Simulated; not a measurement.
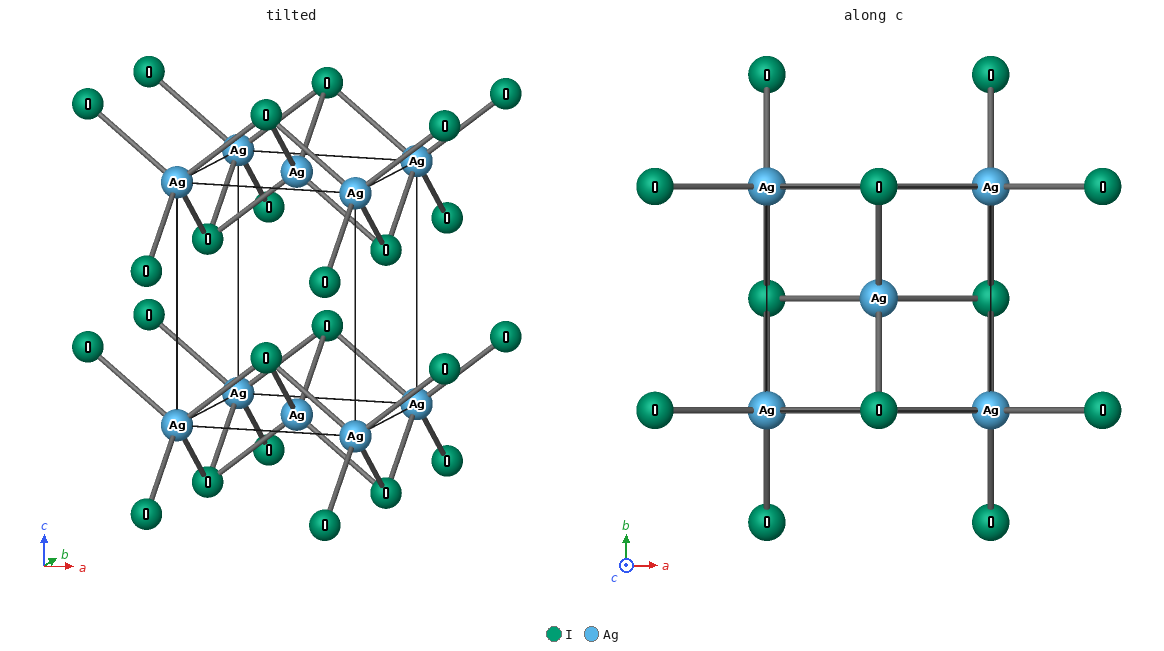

A ball-and-stick rendering, viewed slightly off an axis and along the c axis. The conventional unit cell is drawn as a box. Some neighbours outside the box are added. Cell: a = 4.58 Å, b = 4.58 Å, c = 6.00 Å, α = 90.00°, β = 90.00°, γ = 90.00°.

This is a structure as deposited in the Crystallography Open Database, not relaxed. It was the input of a calculation with the program.

Q: Characterise what is shown.

A: The solid is AgI. The atoms follow space group P4/nmm (No. 129); the Bravais lattice is primitive tetragonal. Counting shared atoms by their share gives 2 Ag, 2 I, or 4 atoms. Each I atom has four Ag at about 2.9 Å around it. The neighbours of Ag are four I in a distorted tetrahedral arrangement at about 2.9 Å. The contacts within bonding distance build AgI layers parallel to (001).

Method used: DFT, PAW plane waves, r2SCAN0. It ran with a cutoff energy of 500 eV, k-point mesh 6×6×4, Fermi-Dirac smearing of 0.062 eV, no spin polarisation.

Q: What does the calculation say: metal or gapped?

A: An insulator at this level, with a gap of 3.27 eV on the k-mesh.

Q: How charged are the atoms, by the Bader scheme?

A: Ag +0.36 e; I -0.36 e.

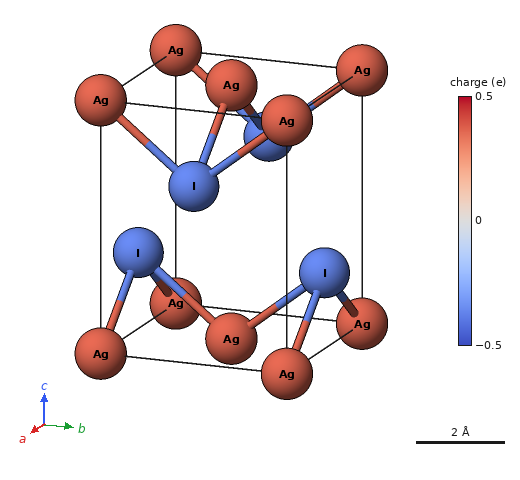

The atoms coloured by those charges. The run's cell of 4 atoms is drawn.

Q: Is this the optimised geometry for these settings?

A: No. The largest force is 0.32 eV/Å, on I. The pressure is 0.0 GPa, close to zero.

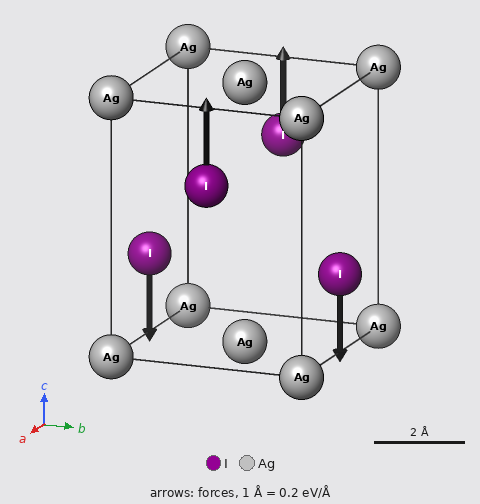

The forces as arrows. The run's cell of 4 atoms is drawn.

Run time: the run behind this (4 atoms in its input) took 9.2 min of wall time on 2 threads of Arm Neoverse V1, with a peak memory of 4 GiB. The command was `dft run input.yaml --threads 2 --pin off --max-ram 5120MiB --backend cpu --events-out ev --progress --plain --runs-dir out`. The host was shared with other jobs. The program was a development build.
